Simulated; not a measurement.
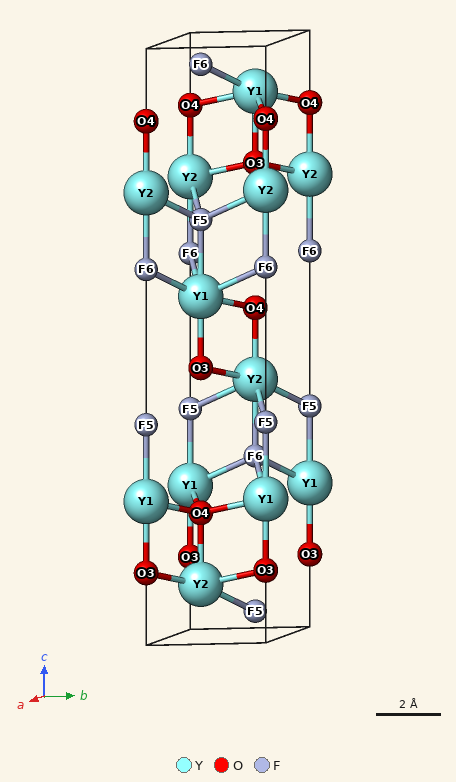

The starting structure (ball-and-stick view of the cell 3 times as large as that of the calculation, set on its symmetry axes, seen slightly off an axis; atoms are numbered from 1 in the order of the input).

## Run report: YOF, geometry relaxation (part 1 of 2)

The run: geometry relaxation of YOF (R-3m, 6 atoms in the cell). Method and program: DFT, PBEsol, dispersion d3bjatm, plane waves, PAW, no spin polarisation.

The structure derives from an entry of the Crystallography Open Database. Figures and captions count atoms from 1; the log counts them from 0 in places.

## Input file
```yaml
crystal:
  lattice:
    - [1.8995162572, 1.0966862224, 6.3148654872]
    - [-1.8995162572, 1.0966862224, 6.3148654872]
    - [0.0, -2.1933724448, 6.3148654873]
  atoms:
    - { symbol: "Y", position: [0.2412645589, 0.2412645589, 0.2412645589] }
    - { symbol: "Y", position: [0.7587354411, 0.7587354411, 0.7587354411] }
    - { symbol: O, position: [0.1215333184, 0.1215333184, 0.1215333184] }
    - { symbol: O, position: [0.8784666816, 0.8784666816, 0.8784666816] }
    - { symbol: F, position: [0.3698547284, 0.3698547284, 0.3698547284] }
    - { symbol: F, position: [0.6301452716, 0.6301452716, 0.6301452716] }
basis:
  ecutwfc: 420
kpoints:
  mp_grid: { grid: [6, 6, 6] }
hamiltonian:
  xc: pbesol
  dispersion: d3bjatm
scf:
  occupations: { method: fixed }
output:
  forces: true
  eigenvalues: true
  stress: true
relax:
  adjacent_minimum: "off"
  f_tol: 0.001
  max_steps: 60
  cell: { stress_tol: 0.01, fix: [volume] }
```

Run as:
```bash
dft run input.yaml --threads 2 --pin off --max-ram 7168MiB --backend cpu --events-out ev --progress --plain --runs-dir out
```

## What the program printed
```
basis.fft_grid_basis auto: the FFT boxes are laid along the combinations [[1, 0, -1], [0, 1, -1], [0, 0, 1]] of the cell's own vectors, 3.799, 3.799 and 6.685 Å long. The dense box has 27×27×45 points. Along the cell's own vectors, as sized, it would have 45×45×45, 2.78 times as many. Of the 12 symmetry operations that the crystal satisfies within crystal.symmetry.tolerance (time reversal apart; of a slab, those that keep its plane) the dense box along the cell's own vectors carries 12, and the one as laid loses 8 of those. basis.fft_grid_basis: typed keeps the cell's own vectors: state it where this run's energies or levels are differenced outside the engine with another run's, or held beside a run that keeps those vectors.
Engine: dft, x86_64-unknown-linux-gnu
Pseudopotentials: kind: paw
Pseudopotential: Y, paw, valence charge 11, recommended cutoff 420 eV (normal), Y.paw
Pseudopotential: O, paw, valence charge 6, recommended cutoff 420 eV (normal), O.paw
Pseudopotential: F, paw, valence charge 7, recommended cutoff 420 eV (normal), F.paw
Functional definition: PBEsol
  exchange = pbesol_x
  correlation = pbesol_c
Crystal: 6 atoms, lattice volume = 78.930 Å³
Basis set: ecut = 420 eV, 1545 PW (Γ), FFT grids on a1−a3, a2−a3, a3, exchange–correlation on 54×54×90 points (8 copies of the dense FFT grid, shifted against one another)
Bands: 30, of which v1, the nominal top of the filled ones, is band 24 counted from 1 (23 counted from 0)
Symmetry: 12 space group operations
Space group: R-3m (ITA 166), of the structure as read, at distance tolerance 4.3e-5 Å
k-points: 32 of 216
Non-local potential: Y, projectors of the file, l = 0: 3, l = 1: 2, l = 2: 2, l = 3: 1
Non-local potential: O, projectors of the file, l = 0: 2, l = 1: 2, l = 2: 1
Non-local potential: F, projectors of the file, l = 0: 2, l = 1: 2, l = 2: 1
PAW form: soft (Blöchl's): semilocal exchange-correlation on the pseudo side does not see the compensation charge
PAW frozen core: Y, regenerated for the run's functional, and the local potential with it (the file was generated under x = pbe(κ = 0.804, μ = 0.2195149727645171), c = pbe(β = 0.06672455060314922))
PAW frozen core: O, regenerated for the run's functional, and the local potential with it (the file was generated under x = pbe(κ = 0.804, μ = 0.2195149727645171), c = pbe(β = 0.06672455060314922))
PAW frozen core: F, regenerated for the run's functional, and the local potential with it (the file was generated under x = pbe(κ = 0.804, μ = 0.2195149727645171), c = pbe(β = 0.06672455060314922))
PAW one-centre angular grid: Y, 590 points (default); XC on 64 Gauss nodes
PAW one-centre angular grid: O, 110 points (default); XC on 64 Gauss nodes
PAW one-centre angular grid: F, 110 points (default); XC on 64 Gauss nodes
Initial density: superposition of atomic densities (neutral atoms: chi_scale 0, normalization atom), corrected by the library's trained network
Initial wavefunctions: pseudopotential atomic-orbital guess
Functional: x = pbesol(κ = 0.804, μ = 0.12345679012345678), c = pbesol(β = 0.046)
SCF iter   1: F=—  HF=-10326.732939 eV  |F-HF|=—  |Δ(HF+E_count)|=         —  Δρ=1.65e-2  dr2=1.63e-1  ethr=1.77e-3  ⟨swp⟩=4.4  Hψ=3516  notcnv=0  defer=86
preconditioner: auto → Resta (q_TF=auto, 2.511 Å⁻¹)  ε∞=3.7  [insulator: Δε(μ)=4.764 eV  Ē_g=16.758 eV  n_scr=22 (ndim 8)  ℏωp=27.7 eV  f_vac=0.056  ε∞_Penn≈3.7]
SCF iter   2: F=—  HF=-10326.691502 eV  |F-HF|=—  |Δ(HF+E_count)|=   4.14e-2  Δρ=3.85e-3  dr2=6.25e-3  ethr=3.40e-4  ⟨swp⟩=2.0  Hψ=1691  notcnv=0  defer=116
SCF iter   3: F=—  HF=-10326.690495 eV  |F-HF|=—  |Δ(HF+E_count)|=   1.01e-3  Δρ=1.33e-3  dr2=8.83e-4  ethr=1.30e-5  ⟨swp⟩=2.0  Hψ=1438  notcnv=0  defer=124
SCF iter   4: F=—  HF=-10326.690657 eV  |F-HF|=—  |Δ(HF+E_count)|=   1.62e-4  Δρ=6.45e-4  dr2=2.89e-4  ethr=1.84e-6  ⟨swp⟩=2.0  Hψ=1382  notcnv=0  defer=124
SCF iter   5: F=—  HF=-10326.690629 eV  |F-HF|=—  |Δ(HF+E_count)|=   2.75e-5  Δρ=1.14e-4  dr2=1.12e-5  ethr=6.01e-7  ⟨swp⟩=2.0  Hψ=1330  notcnv=0  defer=53
SCF iter   6: F=—  HF=-10326.690755 eV  |F-HF|=—  |Δ(HF+E_count)|=   1.26e-4  Δρ=3.04e-5  dr2=7.36e-7  ethr=2.33e-8  ⟨swp⟩=2.4  Hψ=1587  notcnv=0  defer=36
SCF iter   7: F=-10326.690756 eV  HF=-10326.690756 eV  |F-HF|=4.38e-8  |Δ(HF+E_count)|=   6.77e-7  Δρ=5.62e-6  dr2=3.21e-8  ethr=2.08e-10  ⟨swp⟩=10.8  Hψ=4505  notcnv=0
SCF 1 converged in 7 iterations: F = -10326.690756 eV  dr2 = 3.21e-8
  greatest PAW one-centre occupation: 0.993 electrons in one spin orbital (limit 2), on the Y atom at site 1 (counted from 0), in its partial waves of l = 0
relax step   1: F+E_penalty+E_count = -10326.69075574 eV  Δ(F+E_penalty+E_count) = +0.000e0 eV  max|allowed force component| = 9.311e-2 eV/Å  Δτ_max = 0.0000 Å  P = -4.915 GPa  Ω = 78.930 Å³  fix = [volume]  reactions: volume -4.915 GPa  (7 SCF iters, dr2 threshold 1.00e-7 eV, accepted)
Initial density: handed on by an earlier stage of this run
Initial wavefunctions: those handed on with the density
iter 1 solved again at ethr=1.63e-6 eV; its pass at ethr=3.10e-3 eV (dr2=7.81e-4 eV) is discarded
SCF iter   1: F=—  HF=-10326.691236 eV  |F-HF|=—  |Δ(HF+E_count)|=         —  Δρ=8.79e-4  dr2=7.87e-4  ethr=1.63e-6  ⟨swp⟩=3.0  Hψ=3893  notcnv=0  defer=124
preconditioner: auto → Resta (q_TF=auto, 2.511 Å⁻¹)  ε∞=3.7  [insulator: Δε(μ)=4.918 eV  Ē_g=16.877 eV  n_scr=22 (ndim 8)  ℏωp=27.7 eV  f_vac=0.052  ε∞_Penn≈3.7]
SCF iter   2: F=—  HF=-10326.691051 eV  |F-HF|=—  |Δ(HF+E_count)|=   1.85e-4  Δρ=3.66e-4  dr2=1.15e-4  ethr=1.63e-6  ⟨swp⟩=2.0  Hψ=1524  notcnv=0  defer=83
SCF iter   3: F=—  HF=-10326.691142 eV  |F-HF|=—  |Δ(HF+E_count)|=   9.09e-5  Δρ=1.92e-4  dr2=2.45e-5  ethr=2.40e-7  ⟨swp⟩=2.0  Hψ=1562  notcnv=0  defer=40
SCF iter   4: F=—  HF=-10326.691138 eV  |F-HF|=—  |Δ(HF+E_count)|=   3.70e-6  Δρ=4.87e-5  dr2=1.02e-6  ethr=5.10e-8  ⟨swp⟩=2.0  Hψ=1371  notcnv=0  defer=45
SCF iter   5: F=-10326.691139 eV  HF=-10326.691139 eV  |F-HF|=5.59e-8  |Δ(HF+E_count)|=   6.55e-7  Δρ=6.89e-6  dr2=4.05e-8  ethr=1.13e-9  ⟨swp⟩=8.5  Hψ=5070  notcnv=0
SCF 2 converged in 5 iterations: F = -10326.691139 eV  dr2 = 4.05e-8
relax step   2: F+E_penalty+E_count = -10326.69113898 eV  Δ(F+E_penalty+E_count) = -3.832e-4 eV  max|allowed force component| = 4.410e-2 eV/Å  Δτ_max = 0.0063 Å  P = -4.781 GPa  Ω = 78.930 Å³  energy of the carried Pulay correction = +8.432e-15 eV  fix = [volume]  reactions: volume -4.781 GPa  (5 SCF iters, dr2 threshold 5.42e-7 eV, accepted)
iter 1 solved again at ethr=1.14e-7 eV; its pass at ethr=3.10e-3 eV (dr2=5.48e-5 eV) is discarded
SCF iter   1: F=—  HF=-10326.691311 eV  |F-HF|=—  |Δ(HF+E_count)|=         —  Δρ=3.61e-4  dr2=5.45e-5  ethr=1.14e-7  ⟨swp⟩=2.8  Hψ=3818  notcnv=0  defer=64
preconditioner: auto → Resta (q_TF=auto, 2.511 Å⁻¹)  ε∞=3.7  [insulator: Δε(μ)=4.921 eV  Ē_g=16.878 eV  n_scr=22 (ndim 8)  ℏωp=27.7 eV  f_vac=0.052  ε∞_Penn≈3.7]
SCF iter   2: F=—  HF=-10326.691411 eV  |F-HF|=—  |Δ(HF+E_count)|=   1.00e-4  Δρ=1.69e-4  dr2=1.04e-5  ethr=1.14e-7  ⟨swp⟩=2.5  Hψ=1552  notcnv=0  defer=68
SCF iter   3: F=—  HF=-10326.691408 eV  |F-HF|=—  |Δ(HF+E_count)|=   3.06e-6  Δρ=4.30e-5  dr2=9.51e-7  ethr=2.17e-8  ⟨swp⟩=2.2  Hψ=1589  notcnv=0  defer=71
SCF iter   4: F=—  HF=-10326.691407 eV  |F-HF|=—  |Δ(HF+E_count)|=   1.52e-7  Δρ=1.57e-5  dr2=1.39e-7  ethr=1.98e-9  ⟨swp⟩=2.0  Hψ=1372  notcnv=0  defer=71
SCF iter   5: F=-10326.691407 eV  HF=-10326.691407 eV  |F-HF|=4.38e-9  |Δ(HF+E_count)|=   8.11e-9  Δρ=4.28e-6  dr2=1.70e-8  ethr=2.53e-10  ⟨swp⟩=8.2  Hψ=4471  notcnv=0
SCF 3 converged in 5 iterations: F = -10326.691407 eV  dr2 = 1.70e-8
relax step   3: F+E_penalty+E_count = -10326.69140741 eV  Δ(F+E_penalty+E_count) = -2.684e-4 eV  max|allowed force component| = 1.463e-2 eV/Å  Δτ_max = 0.0025 Å  P = -4.786 GPa  Ω = 78.930 Å³  energy of the carried Pulay correction = +2.186e-14 eV  fix = [volume]  reactions: volume -4.786 GPa  (5 SCF iters, dr2 threshold 1.22e-7 eV, accepted)
iter 1 solved again at ethr=6.84e-8 eV; its pass at ethr=3.10e-3 eV (dr2=3.28e-5 eV) is discarded
SCF iter   1: F=—  HF=-10326.691356 eV  |F-HF|=—  |Δ(HF+E_count)|=         —  Δρ=2.78e-4  dr2=3.21e-5  ethr=6.84e-8  ⟨swp⟩=2.1  Hψ=3837  notcnv=0  defer=37
preconditioner: auto → Resta (q_TF=auto, 2.511 Å⁻¹)  ε∞=3.7  [insulator: Δε(μ)=4.925 eV  Ē_g=16.880 eV  n_scr=22 (ndim 8)  ℏωp=27.7 eV  f_vac=0.053  ε∞_Penn≈3.7]
SCF iter   2: F=—  HF=-10326.691465 eV  |F-HF|=—  |Δ(HF+E_count)|=   1.10e-4  Δρ=1.33e-4  dr2=7.42e-6  ethr=6.69e-8  ⟨swp⟩=2.0  Hψ=1296  notcnv=0  defer=36
SCF iter   3: F=—  HF=-10326.691463 eV  |F-HF|=—  |Δ(HF+E_count)|=   2.21e-6  Δρ=5.38e-5  dr2=1.81e-6  ethr=1.55e-8  ⟨swp⟩=2.0  Hψ=1460  notcnv=0  defer=36
SCF iter   4: F=—  HF=-10326.691463 eV  |F-HF|=—  |Δ(HF+E_count)|=   3.61e-7  Δρ=1.26e-5  dr2=6.84e-8  ethr=3.78e-9  ⟨swp⟩=2.0  Hψ=1372  notcnv=0  defer=36
SCF iter   5: F=-10326.691463 eV  HF=-10326.691463 eV  |F-HF|=3.20e-10  |Δ(HF+E_count)|=   2.68e-9  Δρ=2.14e-6  dr2=3.03e-9  ethr=2.79e-11  ⟨swp⟩=7.8  Hψ=4763  notcnv=0
SCF 4 converged in 5 iterations: F = -10326.691463 eV  dr2 = 3.03e-9
relax step   4: F+E_penalty+E_count = -10326.69146258 eV  Δ(F+E_penalty+E_count) = -5.517e-5 eV  max|allowed force component| = 3.410e-3 eV/Å  Δτ_max = 0.0021 Å  P = -4.762 GPa  Ω = 78.930 Å³  energy of the carried Pulay correction = +1.041e-16 eV  fix = [volume]  reactions: volume -4.762 GPa  (5 SCF iters, dr2 threshold 1.34e-8 eV, accepted)
iter 1 solved again at ethr=2.65e-9 eV; its pass at ethr=3.10e-3 eV (dr2=1.27e-6 eV) is discarded
SCF iter   1: F=—  HF=-10326.691348 eV  |F-HF|=—  |Δ(HF+E_count)|=         —  Δρ=4.11e-5  dr2=1.26e-6  ethr=2.65e-9  ⟨swp⟩=2.2  Hψ=3837  notcnv=0  defer=1
preconditioner: auto → Resta (q_TF=auto, 2.511 Å⁻¹)  ε∞=3.7  [insulator: Δε(μ)=4.924 eV  Ē_g=16.880 eV  n_scr=22 (ndim 8)  ℏωp=27.7 eV  f_vac=0.053  ε∞_Penn≈3.7]
SCF iter   2: F=—  HF=-10326.691464 eV  |F-HF|=—  |Δ(HF+E_count)|=   1.16e-4  Δρ=1.84e-5  dr2=2.36e-7  ethr=2.62e-9  ⟨swp⟩=2.0  Hψ=1692  notcnv=0  defer=1
SCF iter   3: F=—  HF=-10326.691464 eV  |F-HF|=—  |Δ(HF+E_count)|=   4.57e-8  Δρ=8.55e-6  dr2=4.84e-8  ethr=4.92e-10  ⟨swp⟩=2.0  Hψ=1501  notcnv=0  defer=1
SCF iter   4: F=—  HF=-10326.691464 eV  |F-HF|=—  |Δ(HF+E_count)|=   7.29e-9  Δρ=2.13e-6  dr2=1.91e-9  ethr=1.01e-10  ⟨swp⟩=2.0  Hψ=1372  notcnv=0  defer=1
SCF iter   5: F=-10326.691464 eV  HF=-10326.691464 eV  |F-HF|=6.55e-11  |Δ(HF+E_count)|=  5.33e-10  Δρ=4.85e-7  dr2=1.55e-10  ethr=1.51e-12  ⟨swp⟩=6.2  Hψ=4357  notcnv=0
SCF 5 converged in 5 iterations: F = -10326.691464 eV  dr2 = 1.55e-10
relax step   5: F+E_penalty+E_count = -10326.69146365 eV  Δ(F+E_penalty+E_count) = -1.069e-6 eV  max|allowed force component| = 3.562e-5 eV/Å  Δτ_max = 0.0002 Å  P = -4.756 GPa  Ω = 78.930 Å³  fix = [volume]  reactions: volume -4.756 GPa  (5 SCF iters, dr2 threshold 7.27e-10 eV, accepted)
Initial wavefunctions: pseudopotential atomic-orbital guess (no wavefunctions were taken with the density)
iter 1 solved again at ethr=1.47e-8 eV; its pass at ethr=3.10e-3 eV (dr2=7.05e-6 eV) is discarded
SCF iter   1: F=—  HF=-10326.691461 eV  |F-HF|=—  |Δ(HF+E_count)|=         —  Δρ=1.55e-5  dr2=2.54e-8  ethr=1.47e-8  ⟨swp⟩=3.4  Hψ=6312  notcnv=0  defer=123
preconditioner: auto → Resta (q_TF=auto, 2.511 Å⁻¹)  ε∞=3.7  [insulator: Δε(μ)=4.924 eV  Ē_g=16.882 eV  n_scr=22 (ndim 8)  ℏωp=27.7 eV  f_vac=0.053  ε∞_Penn≈3.7]
SCF iter   2: F=—  HF=-10326.691577 eV  |F-HF|=—  |Δ(HF+E_count)|=   1.16e-4  Δρ=8.41e-6  dr2=7.05e-9  ethr=5.29e-11  ⟨swp⟩=3.0  Hψ=2036  notcnv=0  defer=54
SCF iter   3: F=—  HF=-10326.691577 eV  |F-HF|=—  |Δ(HF+E_count)|=   4.30e-8  Δρ=2.87e-6  dr2=1.13e-9  ethr=1.47e-11  ⟨swp⟩=2.0  Hψ=1309  notcnv=0  defer=54
SCF iter   4: F=—  HF=-10326.691577 eV  |F-HF|=—  |Δ(HF+E_count)|=   5.32e-9  Δρ=9.75e-7  dr2=5.72e-10  ethr=2.34e-12  ⟨swp⟩=2.0  Hψ=1628  notcnv=0  defer=54
SCF iter   5: F=—  HF=-10326.691577 eV  |F-HF|=—  |Δ(HF+E_count)|=  8.19e-11  Δρ=1.13e-7  dr2=3.76e-12  ethr=1.19e-12  ⟨swp⟩=2.0  Hψ=1372  notcnv=0  defer=54
SCF iter   6: F=-10326.691577 eV  HF=-10326.691577 eV  |F-HF|=1.82e-12  |Δ(HF+E_count)|=  1.82e-12  Δρ=4.09e-8  dr2=8.35e-13  ethr=1.00e-12  ⟨swp⟩=11.1  Hψ=4719  notcnv=0
SCF 6 converged in 6 iterations: F = -10326.691577 eV  dr2 = 8.35e-13
relax step   6: F+E_penalty+E_count = -10326.69157703 eV  Δ(F+E_penalty+E_count) = -1.134e-4 eV  max|allowed force component| = 4.808e-5 eV/Å  Δτ_max = 0.0000 Å  P = -4.755 GPa  Ω = 78.930 Å³  fix = [volume]  reactions: volume -4.755 GPa  stress off target by 1.24e-2 GPa on what of the cell is left free  SCF on the basis re-selected at this cell (its energy is not comparable with the rows above)  (6 SCF iters)
basis re-selected at this cell: Δ(F+E_penalty+E_count) = -1.134e-4 eV, ΔP = +0.001 GPa vs the last step (what re-selecting the basis moved, of the pressure what is left beyond the Pulay correction that the steps carried, after the strain that the cell walked since its last selection, with what the two solves' SCF thresholds leave and, on support functions, any second-order correction that the steps lacked; it is no measure of the basis error at this ecutwfc). This SCF's stress stands 1.24e-2 GPa from its target on what of the cell is left free (relax.cell.stress_tol is 1.00e-2 GPa) and its largest allowed force component is 4.81e-5 eV/Å (relax.f_tol is 1.00e-3 eV/Å): not within both, so this SCF does not close the relaxation
iter 1 solved again at ethr=1.16e-10 eV; its pass at ethr=3.10e-3 eV (dr2=5.54e-8 eV) is discarded
SCF iter   1: F=—  HF=-10326.691461 eV  |F-HF|=—  |Δ(HF+E_count)|=         —  Δρ=1.34e-5  dr2=7.83e-8  ethr=1.16e-10  ⟨swp⟩=3.0  Hψ=4332  notcnv=0
SCF iter   2: F=—  HF=-10326.691578 eV  |F-HF|=—  |Δ(HF+E_count)|=   1.16e-4  Δρ=6.52e-6  dr2=2.57e-8  ethr=1.16e-10  ⟨swp⟩=2.7  Hψ=1714  notcnv=0
SCF iter   3: F=—  HF=-10326.691578 eV  |F-HF|=—  |Δ(HF+E_count)|=  5.29e-10  Δρ=1.97e-6  dr2=2.19e-9  ethr=5.35e-11  ⟨swp⟩=2.7  Hψ=1739  notcnv=0
SCF iter   4: F=—  HF=-10326.691578 eV  |F-HF|=—  |Δ(HF+E_count)|=  1.00e-10  Δρ=1.02e-6  dr2=4.23e-10  ethr=1.00e-12  ⟨swp⟩=7.3  Hψ=4505  notcnv=0
SCF iter   5: F=-10326.691578 eV  HF=-10326.691578 eV  |F-HF|=5.09e-11  |Δ(HF+E_count)|=  8.00e-11  Δρ=4.07e-7  dr2=5.24e-11  ethr=1.00e-12  ⟨swp⟩=4.0  Hψ=3008  notcnv=0
SCF 7 converged in 5 iterations: F = -10326.691578 eV  dr2 = 5.24e-11
```

Timing: the run behind this (6 atoms in its input) needed 44 s of wall time on 2 threads of AMD EPYC (Zen 3), with a peak memory of 0.42 GiB. The host was shared, so the time is rough. The program was a development build.
